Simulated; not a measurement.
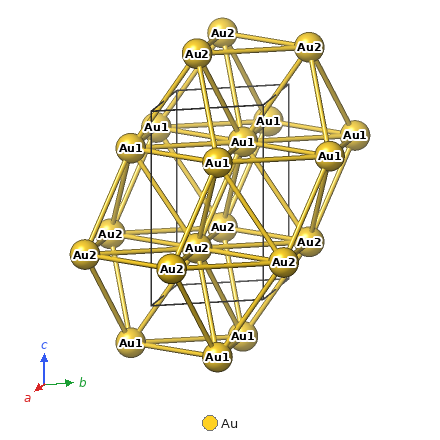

The system is Au (P6_3/mmc, No. 194; 2 atoms in the cell); the picture shows the reference structure. 
- The cell is strained homogeneously, by one strain along x and y and another along z, with fractional coordinates fixed (x along [1 0 0], z along [0 0 1] of the conventional cell).
- First axis: strain along x and y. Second axis: strain along z.
- The grid has 5 × 5 points. At 1 point there is no value.
- All energies are given in meV/atom relative to the lowest grid point.
- The reference cell is the one listed in the database, not relaxed at this level.
- Level of theory: DFT r2SCAN, scalar-relativistic, plane waves, PAW. Settings: cutoff 500 eV, k-mesh 18×18×10 in the order of the run's cell vectors, gaussian smearing 0.15 eV, no spin polarisation.

Its coordinates:

```yaml
crystal:
  lattice:
    - [2.90000, 0.00000, 0.00000]
    - [-1.45000, 2.51147, 0.00000]
    - [0.00000, 0.00000, 4.88000]
  atoms:
    - { symbol: Au, position: [0.33333, 0.66667, 0.75000] }
    - { symbol: Au, position: [0.66667, 0.33333, 0.25000] }
```

Range: strain along x and y from −3.0 to 3.0 %; strain along z from −3.0 to 3.0 %.

> What will the energy surface look like?

The lowest grid point is at strain along x and y = 0.0 %, strain along z = −1.5 %. No other kind of well shows on this grid. The highest grid point, strain along x and y = 3.0 %, strain along z = 3.0 %, lies 70.9 meV/atom above the lowest. Round the minimum the valley is strongly tilted: raising strain along x and y shifts the best value of strain along z downwards (coupling k₁₂/√(k₁₁k₂₂) about 0.8).

```csv
"strain along z ↓, strain along x and y →",−3.0,−1.5,0.0,1.5,3.0
3.0,14.1,4.0,12.3,35.6,70.9
1.5,17.8,1.7,4.4,–,53.1
0.0,26.1,3.5,0.2,12.7,38.0
−1.5,39.9,10.1,0.0,6.4,26.1
−3.0,59.7,21.9,4.7,4.5,18.4
```

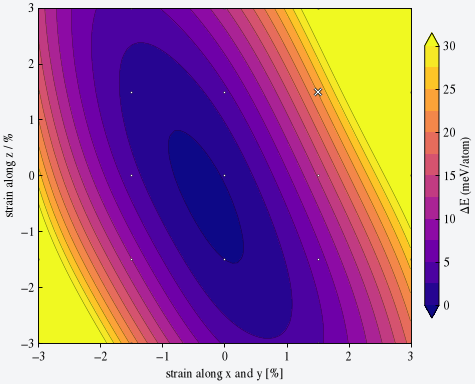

Drawn: filled contours, crosses at grid points without a value, dots at the grid points, one colour for all values above the top of the scale. Between grid points the surface is interpolated.
